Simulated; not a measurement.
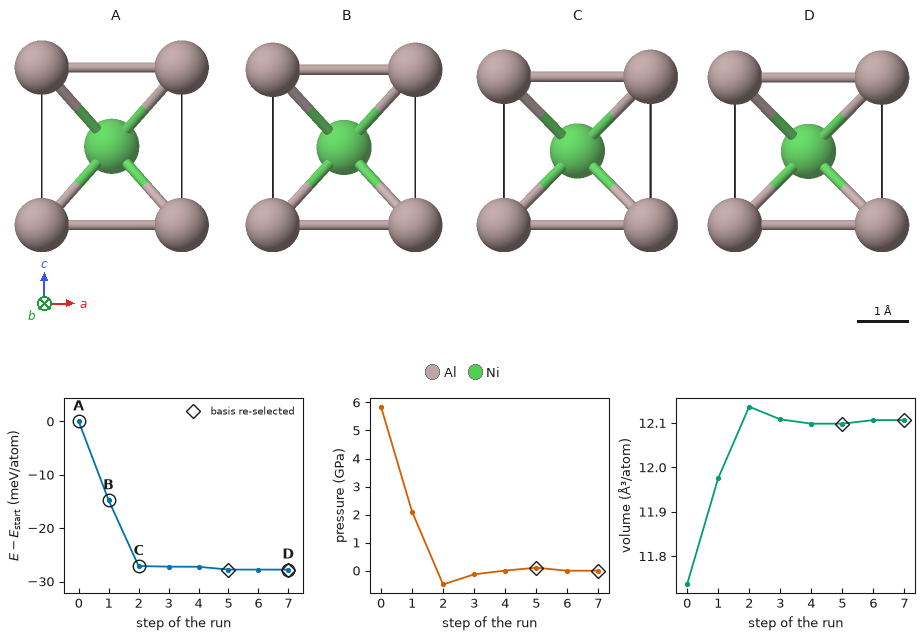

Frames of a relaxation of solid AlNi (set up in Cmmm), marked on the history of the run. The picture is a ball-and-stick view of the cell of the calculation, seen along the b axis.

Method: DFT PBE, scalar-relativistic, plane waves, PAW.

Input file:
```yaml
crystal:
  lattice:
    - [1.938694, -1.95319015, 0.0]
    - [1.938694, 1.95319015, 0.0]
    - [0.0, 0.0, 3.0994300413]
  atoms:
    - { symbol: Al, position: [0.0, 0.0, 0.0] }
    - { symbol: Ni, position: [0.5, 0.5, 0.5] }
basis:
  ecutwfc: 420
kpoints:
  mp_grid: { grid: [16, 16, 14] }
hamiltonian:
  xc: pbe
scf:
  occupations: { method: gaussian, width: 0.1 }
output:
  forces: true
  stress: true
  eigenvalues: true
  write_density: true
  write_potential: true
  elf: true
  volumetric_format: npy
relax:
  adjacent_minimum: "off"
  f_tol: 0.005
  max_steps: 80
  cell: { stress_tol: 0.05 }
```

Command:
```bash
dft run input.yaml --threads 1 --pin off --max-ram 2560MiB --backend cpu --events-out ev --progress --plain --runs-dir out
```

Describe the path.

The atoms keep their places relative to the cell (all moves are under 0.005 Å). The volume changes by +3.2 %, with a = b 2.752 → 2.889 Å (+5.0 %), c 3.099 → 2.901 Å (−6.4 %), γ 90.4° → 90.0°. Near-neighbour distances that change, for instance: Al1–Al1 2.752 → 2.889 Å, Ni2–Ni2 2.752 → 2.889 Å, Al1–Ni2 2.482 → 2.505 Å. The space group (tolerance 0.01 Å) goes from Cmmm (No. 65) to P4/mmm (No. 123). Over 5 accepted moves (7 points after the start) the energy falls by 27.8 meV per atom. All forces vanish by symmetry, so only the cell relaxes. Pressure: 5.85 GPa at the start and 0.00 GPa at the end. The SCF was repeated twice at an unchanged geometry on a basis and grid sized afresh for the cell, which shifted the energy by 0.5 meV per atom at most. The run took 2.7 min on 1 thread of Arm Neoverse N1 (shared host), peak memory 0.53 GiB. Energy changes below include the shifts from bases selected anew. From step 0 to 1: volume +2.0 %, energy −14.8 meV per atom. From step 1 to 2: volume +1.4 %, energy −12.3 meV per atom. From step 2 to 7: volume −0.2 %, energy −0.7 meV per atom.

```json
{"step": "0", "E − E(0), meV/atom": "0.00", "pressure, GPa": "5.85", "volume, Å³/atom": "11.736", "note": ""}
{"step": "1", "E − E(0), meV/atom": "-14.79", "pressure, GPa": "2.11", "volume, Å³/atom": "11.975", "note": ""}
{"step": "2", "E − E(0), meV/atom": "-27.11", "pressure, GPa": "-0.49", "volume, Å³/atom": "12.137", "note": ""}
{"step": "3", "E − E(0), meV/atom": "-27.21", "pressure, GPa": "-0.13", "volume, Å³/atom": "12.108", "note": ""}
{"step": "4", "E − E(0), meV/atom": "-27.24", "pressure, GPa": "0.00", "volume, Å³/atom": "12.099", "note": ""}
{"step": "5", "E − E(0), meV/atom": "-27.76", "pressure, GPa": "0.10", "volume, Å³/atom": "12.099", "note": "same geometry, new basis"}
{"step": "6", "E − E(0), meV/atom": "-27.77", "pressure, GPa": "0.00", "volume, Å³/atom": "12.107", "note": ""}
{"step": "7", "E − E(0), meV/atom": "-27.77", "pressure, GPa": "0.00", "volume, Å³/atom": "12.107", "note": "same geometry, new basis"}
```
